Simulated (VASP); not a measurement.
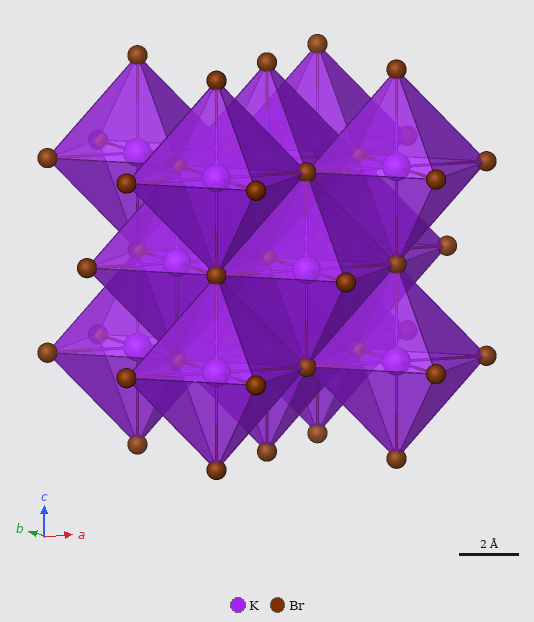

Fig. 1: The starting structure (polyhedral view of the cell 4 times as large as that of the calculation, set on its symmetry axes, seen slightly off an axis; polyhedra are completed across the faces of the cell).

## Geometry relaxation, with input and output: KBr

System: KBr (2 atoms in the cell).
Method: Kohn-Sham DFT of a periodic cell, PBE, VASP PAW PBE potentials, minimal, no spin polarisation (VASP 6.6.1).

The structure derives from an entry of the Crystallography Open Database.

**OSZICAR**
```
N       E                     dE             d eps       ncg     rms          rms(c)
DAV:   1     0.537435960906E+02    0.53744E+02   -0.46411E+03   184   0.692E+02
DAV:   2    -0.260635873344E+01   -0.56350E+02   -0.54460E+02   204   0.153E+02
DAV:   3    -0.632914617857E+01   -0.37228E+01   -0.37137E+01   221   0.383E+01
DAV:   4    -0.636169567110E+01   -0.32549E-01   -0.32536E-01   200   0.422E+00
DAV:   5    -0.636194833152E+01   -0.25266E-03   -0.25265E-03   218   0.409E-01    0.251E+00
DAV:   6    -0.618230370800E+01    0.17964E+00   -0.35033E-01   194   0.309E+00    0.177E+00
DAV:   7    -0.617131804421E+01    0.10986E-01   -0.13934E-01   208   0.222E+00    0.896E-01
DAV:   8    -0.618148890809E+01   -0.10171E-01   -0.11443E-02   188   0.869E-01    0.966E-02
DAV:   9    -0.618209503720E+01   -0.60613E-03   -0.54804E-04   209   0.184E-01    0.661E-02
DAV:  10    -0.618239132342E+01   -0.29629E-03   -0.37025E-04   191   0.130E-01    0.207E-02
DAV:  11    -0.618238963014E+01    0.16933E-05   -0.85921E-06   212   0.188E-02    0.688E-03
DAV:  12    -0.618239183282E+01   -0.22027E-05   -0.34402E-06   197   0.127E-02    0.131E-03
DAV:  13    -0.618239193541E+01   -0.10259E-06   -0.29420E-07   200   0.370E-03    0.735E-04
DAV:  14    -0.618239202083E+01   -0.85419E-07   -0.25201E-08   184   0.144E-03
   1 F= -.61823920E+01 E0= -.61823920E+01  d E =-.618239E+01
```

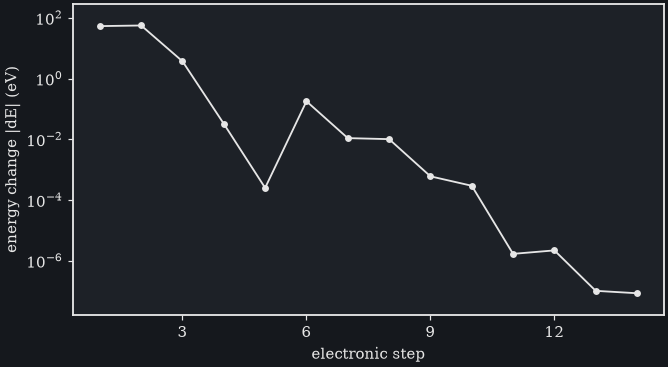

Fig. 2: Convergence of the self-consistent field: energy change |dE| against the electronic step. It takes 14 electronic steps. The density is held fixed in the first few steps, and dE rises again when its update begins.

**Parts of OUTCAR**
```
SYSTEM = KBr
   EDIFF = 1E-7
   EDIFFG = -0.01
   ENCUT = 300
   GGA = PE
   IBRION = 2
   ISIF = 2
   ISMEAR = 0
   LASPH = .True.
   LREAL = .False.
   NELM = 80
   NSW = 40
   PREC = Accurate

 ion  position               nearest neighbor table
   1  0.000  0.000  0.000-   2 3.35   2 3.35   2 3.35   2 3.35   2 3.35   2 3.35
   2  0.500  0.500  0.500-   1 3.35   1 3.35   1 3.35   1 3.35   1 3.35   1 3.35

  LATTYP: Found a face centered cubic cell.
 ALAT       =     6.6905442728

  Lattice vectors:

 A1 = (   0.0000000000,   3.3452721364,   3.3452721364)
 A2 = (   3.3452721364,   0.0000000000,   3.3452721364)
 A3 = (   3.3452721364,   3.3452721364,   0.0000000000)

Analysis of symmetry for initial positions (statically):
=====================================================================
 Subroutine PRICEL returns:
 Original cell was already a primitive cell.

 Routine SETGRP: Setting up the symmetry group for a
 face centered cubic supercell.

 Subroutine GETGRP returns: Found 48 space group operations
 (whereof 48 operations were pure point group operations)
 out of a pool of 48 trial point group operations.

The static configuration has the point symmetry O_h .

Analysis of symmetry for dynamics (positions and initial velocities):
=====================================================================
 Subroutine PRICEL returns:
 Original cell was already a primitive cell.

 Routine SETGRP: Setting up the symmetry group for a
 face centered cubic supercell.

 Subroutine GETGRP returns: Found 48 space group operations
 (whereof 48 operations were pure point group operations)
 out of a pool of 48 trial point group operations.

The dynamic configuration has the point symmetry O_h .

 Subroutine INISYM returns: Found 48 space group operations
 (whereof 48 operations are pure point group operations),
 and found     1 'primitive' translations

----------------------------------------------------------------------------------------

                                     Primitive cell

  volume of cell :      74.8728

  direct lattice vectors                    reciprocal lattice vectors
     0.000000000  3.345272136  3.345272136    -0.149464671  0.149464671  0.149464671
     3.345272136  0.000000000  3.345272136     0.149464671 -0.149464671  0.149464671
     3.345272136  3.345272136  0.000000000     0.149464671  0.149464671 -0.149464671

  length of vectors
     4.730929225  4.730929225  4.730929225     0.258880404  0.258880404  0.258880404

  position of ions in fractional coordinates (direct lattice)
     0.000000000  0.000000000  0.000000000
     0.500000000  0.500000000  0.500000000

  ion indices of the primitive-cell ions
   primitive index   ion index
                 1           1
                 2           2

----------------------------------------------------------------------------------------

 KPOINTS: k-points

Automatic generation of k-mesh.
 Grid dimensions read from file:
 generate k-points for:    4    4    4

 Generating k-lattice:

  Cartesian coordinates                     Fractional coordinates (reciprocal lattice)
    -0.037366168  0.037366168  0.037366168     0.250000000  0.000000000  0.000000000
     0.037366168 -0.037366168  0.037366168     0.000000000  0.250000000  0.000000000
     0.037366168  0.037366168 -0.037366168     0.000000000  0.000000000  0.250000000

  Length of vectors
     0.064720101  0.064720101  0.064720101

  Shift w.r.t. Gamma in fractional coordinates (k-lattice)
     0.000000000  0.000000000  0.000000000

 Subroutine IBZKPT returns following result:
 ===========================================

 Found      8 irreducible k-points:

 Following reciprocal coordinates:
            Coordinates               Weight
  0.000000  0.000000  0.000000      1.000000
  0.250000  0.000000  0.000000      8.000000
  0.500000  0.000000  0.000000      4.000000
  0.250000  0.250000  0.000000      6.000000
  0.500000  0.250000  0.000000     24.000000
 -0.250000  0.250000  0.000000     12.000000
  0.500000  0.500000  0.000000      3.000000
 -0.250000  0.500000  0.250000      6.000000
   k-points           NKPTS =      8   k-points in BZ     NKDIM =      8   number of bands    NBANDS=     11
   number of dos      NEDOS =    301   number of ions     NIONS =      2
   total plane-waves  NPLWV =  21952
   dimension x,y,z NGX =    28 NGY =   28 NGZ =   28
   dimension x,y,z NGXF=    56 NGYF=   56 NGZF=   56
   ions per type =               1   1
   NGX,Y,Z   is equivalent  to a cutoff of   9.84,  9.84,  9.84 a.u.
   NGXF,Y,Z  is equivalent  to a cutoff of  19.68, 19.68, 19.68 a.u.
 SYSTEM =  KBr
   PREC   = accura    normal or accurate (medium, high low for compatibility)
   ISTART =      0    job   : 0-new  1-cont  2-samecut
   ICHARG =      2    charge: 1-file 2-atom 10-const
   ISPIN  =      1    spin polarized calculation?
   LNONCOLLINEAR =      F non collinear calculations
   LSORBIT =      F    spin-orbit coupling
   LASPH  =      T    aspherical Exc in radial PAW
   ENCUT  =  300.0 eV  22.05 Ry    4.70 a.u.   6.68  6.68  6.68*2*pi/ulx,y,z
   NELM   =     80;   NELMIN=  2; NELMDL= -5     # of ELM steps
   EDIFF  = 0.1E-06   stopping-criterion for ELM
   LREAL  =      F    real-space projection
   EDIFFG = -.1E-01   stopping-criterion for IOM
   NSW    =     40    number of steps for IOM
   IBRION =      2    ionic relax: 0-MD 1-quasi-New 2-CG
   NFREE  =      1    steps in history (QN), initial steepest desc. (CG)
   ISIF   =      2    stress and relaxation
   ISYM   =      2    0-nonsym 1-usesym 2-fastsym
   POTIM  = 0.5000    time-step for ionic-motion
   TEBEG  =    0.0;   TEEND  =   0.0 temperature during run
   PSTRESS=    0.0 pullay stress
   NELECT =      14.0000    total number of electrons
   NUPDOWN=      -1.0000    fix difference up-down
   EMIN   =  10.00;   EMAX   =-10.00  energy-range for DOS
   EFERMI =   0.00;   METHOD = LEGACY
   ISMEAR =     0;   SIGMA  =   0.03  broadening in eV -4-tet -1-fermi 0-gaus
   EFERMI_NEDOS =   21; number of points for ismear=-14 and -15
   IALGO  =     38    algorithm
   IMIX   =      4    mixing-type and parameters
     AMIX     =   0.40;   BMIX     =  1.00
     AMIX_MAG =   1.60;   BMIX_MAG =  1.00
  volume/ion in A,a.u.               =      37.44       252.63
  Fermi-wavevector in a.u.,A,eV,Ry     =   0.936144  1.769056 11.923681  0.876366
  Thomas-Fermi vector in A             =   2.063124
   LORBIT       =      0    0 simple, 1 ext, 2 COOP (PROOUT), +10 PAW based schemes
   GGA     = PE    functional components
   LHFCALC =     F    Hartree Fock is set to
   AEXX    =    0.0000 exact exchange contribution
   IVDW    =     0    specifies the selected vdW correction
   LEPSILON=     F    determine dielectric tensor
   LRPA    =     F    only Hartree local field effects (RPA)
 conjugate gradient relaxation of ions
 non-spin polarized calculation
 Gauss-broadening in eV      SIGMA  =   0.03
  energy-cutoff  :      300.00
  volume of cell :       74.87
 maximum number of plane-waves:       896
 NGX is ok and might be reduce to    28
   NGX = 13   NGY = 13   NGZ = 13

 number of electron      14.0000008 magnetization

 Free energy of the ion-electron system (eV)
  ---------------------------------------------------
  ext. energy  EPLUGINS =         0.00000000
  ---------------------------------------------------
  free energy    TOTEN  =        -6.18239202 eV

  energy without entropy =       -6.18239202  energy(sigma->0) =       -6.18239202

 E-fermi :  -2.8207     XC(G=0):  -7.1817     alpha+bet : -5.1554

 val. band max:       -2.9503785847   @ k =   0.0000   0.0000   0.0000
 cond. band min:       1.3681439031   @ k =   0.0000   0.0000   0.0000
 fundamental gap:      4.3185224879
 Fermi energy:        -2.8207459650

 k-point     1 :       0.0000    0.0000    0.0000
  band No.  band energies     occupation
      1     -15.2053      2.00000
      2     -14.2822      2.00000
      3     -14.2822      2.00000
      4     -14.2822      2.00000
      5      -2.9504      2.00000
      6      -2.9504      2.00000
      7      -2.9504      2.00000
      8       1.3681      0.00000
      9       4.6443      0.00000
     10       4.6443      0.00000
     11       4.6443      0.00000

 k-point     2 :       0.2500    0.0000    0.0000
  band No.  band energies     occupation
      1     -15.2935      2.00000
      2     -14.2848      2.00000
      3     -14.2848      2.00000
      4     -14.1608      2.00000
      5      -3.5796      2.00000
      6      -3.1058      2.00000
      7      -3.1058      2.00000
      8       2.5891      0.00000
      9       4.4956      0.00000
     10       5.3326      0.00000
     11       5.3326      0.00000

 k-point     3 :       0.5000    0.0000    0.0000
  band No.  band energies     occupation
      1     -15.3660      2.00000
      2     -14.2873      2.00000
      3     -14.2873      2.00000
      4     -14.0542      2.00000
      5      -4.0564      2.00000
      6      -3.2498      2.00000
      7      -3.2498      2.00000
      8       3.5548      0.00000
      9       5.1326      0.00000
     10       6.7808      0.00000
     11       6.7808      0.00000

 k-point     4 :       0.2500    0.2500    0.0000
  band No.  band energies     occupation
      1     -15.2470      2.00000
      2     -14.2973      2.00000
      3     -14.2973      2.00000
      4     -14.2020      2.00000
      5      -3.6079      2.00000
      6      -3.1037      2.00000
      7      -3.1037      2.00000
      8       2.7985      0.00000
      9       3.5975      0.00000
     10       5.8822      0.00000
     11       6.0567      0.00000

 k-point     5 :       0.5000    0.2500    0.0000
  band No.  band energies     occupation
      1     -15.2549      2.00000
      2     -14.3160      2.00000
      3     -14.3000      2.00000
      4     -14.1745      2.00000
      5      -3.7839      2.00000
      6      -3.3817      2.00000
      7      -3.2368      2.00000
      8       3.6781      0.00000
      9       4.4684      0.00000
     10       5.8483      0.00000
     11       6.6029      0.00000

 k-point     6 :      -0.2500    0.2500    0.0000
  band No.  band energies     occupation
      1     -15.2995      2.00000
      2     -14.3163      2.00000
      3     -14.2874      2.00000
      4     -14.1217      2.00000
      5      -3.8057      2.00000
      6      -3.3303      2.00000
      7      -3.2394      2.00000
      8       3.7896      0.00000
      9       4.4679      0.00000
     10       5.7956      0.00000
     11       5.9718      0.00000

 k-point     7 :       0.5000    0.5000    0.0000
  band No.  band energies     occupation
      1     -15.1113      2.00000
      2     -14.3586      2.00000
      3     -14.3127      2.00000
      4     -14.3127      2.00000
      5      -3.7252      2.00000
      6      -3.2232      2.00000
      7      -3.2232      2.00000
      8       2.9485      0.00000
      9       4.0925      0.00000
     10       6.3449      0.00000
     11       6.4088      0.00000

 k-point     8 :      -0.2500    0.5000    0.2500
  band No.  band energies     occupation
      1     -15.2010      2.00000
      2     -14.3355      2.00000
      3     -14.3355      2.00000
      4     -14.1938      2.00000
      5      -3.5075      2.00000
      6      -3.5075      2.00000
      7      -3.4472      2.00000
      8       4.3914      0.00000
      9       4.3914      0.00000
     10       5.1445      0.00000
     11       5.9107      0.00000

------------------------ aborting loop because EDIFF is reached ----------------------------------------

  FORCE on cell =-STRESS in cart. coord.  units (eV):
  Direction    XX          YY          ZZ          XY          YZ          ZX
  --------------------------------------------------------------------------------------
  -------------------------------------------------------------------------------------
  Total        0.1415331      0.1415331      0.1415331     -0.0000000     -0.0000000      0.0000000
  in kB        3.0286167      3.0286167      3.0286167     -0.0000000     -0.0000000      0.0000000
  external PRESSURE =       3.0286167 kB  Pullay stress =       0.0000000 kB

 VOLUME and BASIS-vectors are now :
 -----------------------------------------------------------------------------
  energy-cutoff  :      300.00
  volume of cell :       74.87
      direct lattice vectors                 reciprocal lattice vectors
     0.000000000  3.345272136  3.345272136    -0.149464671  0.149464671  0.149464671
     3.345272136  0.000000000  3.345272136     0.149464671 -0.149464671  0.149464671
     3.345272136  3.345272136  0.000000000     0.149464671  0.149464671 -0.149464671

 POSITION                                       TOTAL-FORCE (eV/Angst)
 -----------------------------------------------------------------------------------
      0.00000      0.00000      0.00000         0.000000      0.000000      0.000000
      3.34527      3.34527      3.34527        -0.000000     -0.000000     -0.000000
 -----------------------------------------------------------------------------------
    total drift:                                0.000000      0.000000      0.000000

  FREE ENERGIE OF THE ION-ELECTRON SYSTEM (eV)
  ---------------------------------------------------
  free  energy   TOTEN  =        -6.1823920208 eV

  energy  without entropy=       -6.1823920208  energy(sigma->0) =       -6.18239202

 reached required accuracy - stopping structural energy minimisation
```

**CONTCAR**
```
KBr
   1.00000000000000
     0.0000000000000000    3.3452721364000002    3.3452721364000002
     3.3452721364000002    0.0000000000000000    3.3452721364000002
     3.3452721364000002    3.3452721364000002    0.0000000000000000
  K               Br
     1     1
Direct
     0.0000000000000000    0.0000000000000000    0.0000000000000000
     0.5000000000000000    0.5000000000000000    0.5000000000000000

  0.00000000E+00  0.00000000E+00  0.00000000E+00
  0.00000000E+00  0.00000000E+00  0.00000000E+00
```

The run was set up as follows.

**INCAR**
```
SYSTEM = KBr
ALGO = Normal
EDIFF = 1E-7
EDIFFG = -0.01
ENCUT = 300
GGA = PE
IBRION = 2
ISIF = 2
ISMEAR = 0
LASPH = .True.
LCHARG = .False.
LREAL = .False.
LWAVE = .False.
NELM = 80
NSW = 40
PREC = Accurate
SIGMA = 0.03
```

**KPOINTS**
```
k-points
0
Gamma
  4 4 4
  0 0 0
```

**POSCAR**
```
KBr                                     
1.0
    0.0000000000      3.3452721364      3.3452721364
    3.3452721364     -0.0000000000      3.3452721364
    3.3452721364      3.3452721364      0.0000000000
  K               Br            
     1     1
Direct
     0.0000000000000000    0.0000000000000000    1.0000000000000000
     0.5000000000000000    0.5000000000000000    0.5000000000000000
```

Command:
```bash
cat potpaw_PBE.64/K_pv/POTCAR potpaw_PBE.64/Br/POTCAR > POTCAR
mpirun -np 1 vasp_std > vasp.out
```

**Summary**

```json
{"quantity": "outcome", "value": "converged"}
{"quantity": "space group (tolerance 0.01 Å)", "value": "Fm-3m (225)"}
{"quantity": "electrons treated", "value": "14"}
{"quantity": "free energy", "value": "−6.1824 eV"}
{"quantity": "Fermi energy", "value": "−2.821 eV"}
{"quantity": "gap on the k-point mesh", "value": "4.32 eV"}
{"quantity": "pressure", "value": "0.30 GPa"}
{"quantity": "final volume", "value": "74.87 Å³"}
{"quantity": "largest force (length of the vector)", "value": "under 0.001 eV/Å"}
{"quantity": "hardware", "value": "1 thread of Intel Xeon @ 2.50GHz (Skylake/Cascade Lake), 160 GiB of memory available, shared host"}
{"quantity": "wall time", "value": "8.5 s"}
{"quantity": "peak memory", "value": "0.15 GiB"}
```
